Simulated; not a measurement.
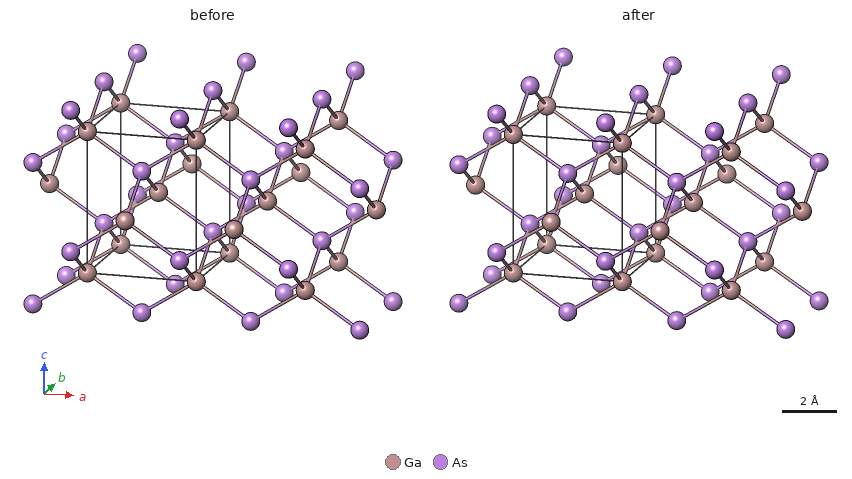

The structure of solid GaAs (set up in I-4m2) before (left) and after (right) a relaxation, at one scale.

A ball-and-stick model of the cell of the calculation, repeated 2 × 1 × 1 with one cell outlined, seen slightly off an axis.

Case: biaxial strain in the a-b plane of +6.0 %; c and atoms relaxed.

Method: DFT PBEsol, scalar-relativistic, plane waves, PAW.

Input
```yaml
crystal:
  lattice:
    - [2.9987149951, 2.9987149951, 0.0]
    - [-2.9987149951, 2.9987149951, 0.0]
    - [0.0, 0.0, 5.4542665193]
  atoms:
    - { symbol: Ga, position: [0.0, 0.0, 0.0] }
    - { symbol: Ga, position: [0.5, 0.5, 0.5] }
    - { symbol: As, position: [0.5, 0.0, 0.75] }
    - { symbol: As, position: [0.0, 0.5, 0.25] }
basis:
  ecutwfc: 420
kpoints:
  mp_grid: { grid: [10, 10, 6] }
hamiltonian:
  xc: pbesol
scf:
  occupations: { method: gaussian, width: 0.01 }
output:
  forces: true
  stress: true
  eigenvalues: true
relax:
  adjacent_minimum: "off"
  f_tol: 0.008
  max_steps: 40
  cell: { stress_tol: 0.015, fix: [a, b, gamma] }
```

Run as
```bash
dft run input.yaml --threads 1 --pin off --max-ram 2560MiB --backend cpu --events-out ev --progress --plain --runs-dir out
```

Describe what moved and what it gained.

Over 2 accepted moves (3 points after the start) the energy falls by 2.5 meV per atom. All forces vanish by symmetry, so only the cell relaxes. The pressure goes from −4.61 to −3.62 GPa. The SCF was repeated once at an unchanged geometry on a basis and grid sized afresh for the cell, which shifted the energy by 0.1 meV per atom at most. The atoms keep their places relative to the cell (all moves are under 0.005 Å). The volume changes by −2.1 %, with a = b unchanged at 4.241 Å, c 5.454 → 5.339 Å (−2.1 %). Some distances before and after: Ga1–As3 2.521 → 2.506 Å. The space group stays I-4m2 (No. 119).

Cost: the PBEsol cell relaxation behind this (4 atoms in its input) needed 2 min of wall time on one thread of Arm Neoverse V1, with a peak memory of 0.48 GiB. The host was shared, and the program was a development build.
